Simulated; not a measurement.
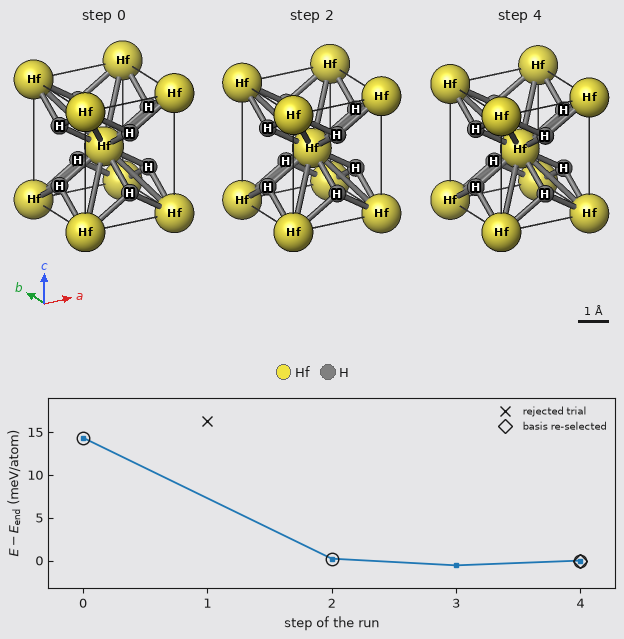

Frames of a relaxation of a crystal of HfH₂ (set up in I4/mmm) (coarse preliminary run), marked on the history of the run. A ball-and-stick model of the conventional cell (2 times the calculation's cell), seen from a free direction. Lengths and directions refer to the drawn axes.

Theory: DFT LDA, scalar-relativistic, plane waves, PAW. Settings: plane-wave cutoff 420 eV; k-point mesh 8 × 8 × 8; occupations gaussian; smearing width 0.1 eV; no spin polarisation; cell and atoms relaxed; force threshold 0.05 eV/Å; at most 80 steps.

### What happens along the run?

The energy falls by 14.3 meV per atom in 2 accepted moves (4 points after the start). All forces vanish by symmetry, so only the cell relaxes. The pressure goes from −8.44 to 0.12 GPa. The line search rejected the trial step at point 1 of the run, counted from 0. At 1 point the geometry stayed and the basis and grid were re-selected for the new cell (energy shift of 0.6 meV per atom at most each time). No atom moves by more than 0.005 Å relative to the cell. Cell: a = b 3.478 → 3.435 Å (−1.2 %), c 4.361 → 4.211 Å (−3.5 %). Volume −5.8 %. Near-neighbour distances that change, for instance: Hf–Hf 3.287 → 3.214 Å, Hf–Hf 3.478 → 3.435 Å, H–Hf 2.053 → 2.014 Å. The space group stays I4/mmm (No. 139). Cost: 9.6 s on 1 thread of Arm Neoverse V1 (shared host), peak memory 0.31 GiB. Energy changes below include the shifts from bases selected anew. From step 0 to 2: volume −4.6 %, energy −14.1 meV per atom. From step 2 to 4: volume −1.3 %, energy −0.2 meV per atom.

```tsv
step	E − E(0), meV/atom	pressure, GPa	volume, Å³/atom	note
0	0.00	-8.44	8.792	
1	1.97	11.68	7.787	rejected
2	-14.12	-1.84	8.388	
3	-14.90	0.15	8.278	
4	-14.35	0.12	8.278	same geometry, new basis
```
